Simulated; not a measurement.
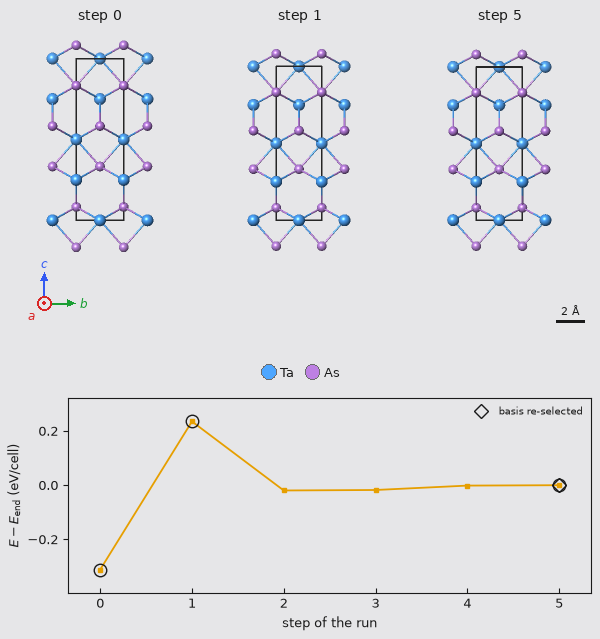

Frames of a relaxation of solid TaAs (set up in I4_1md), marked on the history of the run. The picture is a ball-and-stick view of the conventional cell (2 times the calculation's cell), seen along the a axis. Lengths and directions refer to the drawn axes.

The run lets cell and atoms move.

Method: Kohn-Sham DFT of a periodic cell, PBEsol, built-in PAW.

Input
```yaml
crystal:
  lattice:
    - [-1.7218133622, 1.7218133622, 5.8679415361]
    - [1.7218133622, -1.7218133622, 5.8679415361]
    - [1.7218133622, 1.7218133622, -5.8679415361]
  atoms:
    - { symbol: Ta, position: [0.4999673, 0.4999673, 0.0] }
    - { symbol: Ta, position: [0.2499673, 0.7499673, 0.5] }
    - { symbol: As, position: [0.08263212, 0.08263212, 0.0] }
    - { symbol: As, position: [0.83263212, 0.33263212, 0.5] }
hamiltonian:
  xc: pbesol
  pseudopotentials: { kind: paw }
kpoints:
  mp_grid: { grid: [11, 11, 11] }
scf:
  occupations: { method: fermi_dirac, width: 0.05 }
output:
  forces: true
  stress: true
  eigenvalues: true
  write_density: true
  write_potential: true
  elf: true
  volumetric_format: npy
relax:
  f_tol: 0.01
  max_steps: 40
  cell: { stress_tol: 0.05, p_target: 20.0 }
```

Command:
```bash
dft run input.yaml --threads 2 --pin off --max-ram 5632MiB --backend cpu --events-out ev --progress --plain --runs-dir out
```

Describe the path.

Answer. The largest moves relative to the cell, 0.012 Å, are those of Ta and As atoms. By element the largest moves are As 0.012 Å, Ta 0.012 Å. The volume changes by −10.4 %, with a = b 3.444 → 3.349 Å (−2.7 %), c 11.736 → 11.122 Å (−5.2 %). Among the contacts that change: Ta–Ta 3.402 → 3.246 Å, Ta–Ta 3.444 → 3.349 Å, As–Ta 2.612 → 2.522 Å. Among the angles between lasting bonds that change: As–Ta–As 136.6° → 138.6°, Ta–As–Ta 136.6° → 138.6°. The space group stays I4_1md (No. 109). Over 4 accepted moves (5 points after the start) the energy rises by 0.311 eV per cell of the calculation. With the target pressure of 20 GPa, the enthalpy E + pV changes by −0.589 eV per cell of the calculation. Largest force component: 0.022 eV/Å at the start, 0.0046 eV/Å at the end. Pressure: −3.82 GPa at the start and 19.99 GPa at the end. At 1 point the geometry stayed and the basis and grid were re-selected for the new cell (energy shift of 1.4 meV per cell of the calculation at most each time). Energy changes below include the shifts from bases selected anew. From step 0 to 1: volume −12.6 %, energy +0.547 eV per cell of the calculation. From step 1 to 5: volume +2.5 %, energy −0.235 eV per cell of the calculation.

```json
{"step": "0", "E − E(0), meV/atom": "0.00", "largest force component, eV/Å": "0.0220", "pressure, GPa": "-3.82", "volume, Å³/atom": "17.396", "note": ""}
{"step": "1", "E − E(0), meV/atom": "136.67", "largest force component, eV/Å": "0.0655", "pressure, GPa": "27.74", "volume, Å³/atom": "15.211", "note": ""}
{"step": "2", "E − E(0), meV/atom": "73.01", "largest force component, eV/Å": "0.0255", "pressure, GPa": "18.83", "volume, Å³/atom": "15.639", "note": ""}
{"step": "3", "E − E(0), meV/atom": "73.45", "largest force component, eV/Å": "0.0126", "pressure, GPa": "19.50", "volume, Å³/atom": "15.626", "note": ""}
{"step": "4", "E − E(0), meV/atom": "77.51", "largest force component, eV/Å": "0.0046", "pressure, GPa": "20.01", "volume, Å³/atom": "15.592", "note": ""}
{"step": "5", "E − E(0), meV/atom": "77.87", "largest force component, eV/Å": "0.0046", "pressure, GPa": "19.99", "volume, Å³/atom": "15.592", "note": "same geometry, new basis"}
```

Run time: the PBEsol cell relaxation behind this (4 atoms in its input) took 1.8 min of wall time on 2 threads of Arm Neoverse V2, with a peak memory of 0.52 GiB. The host was shared, so the time is rough. The program was a development build.
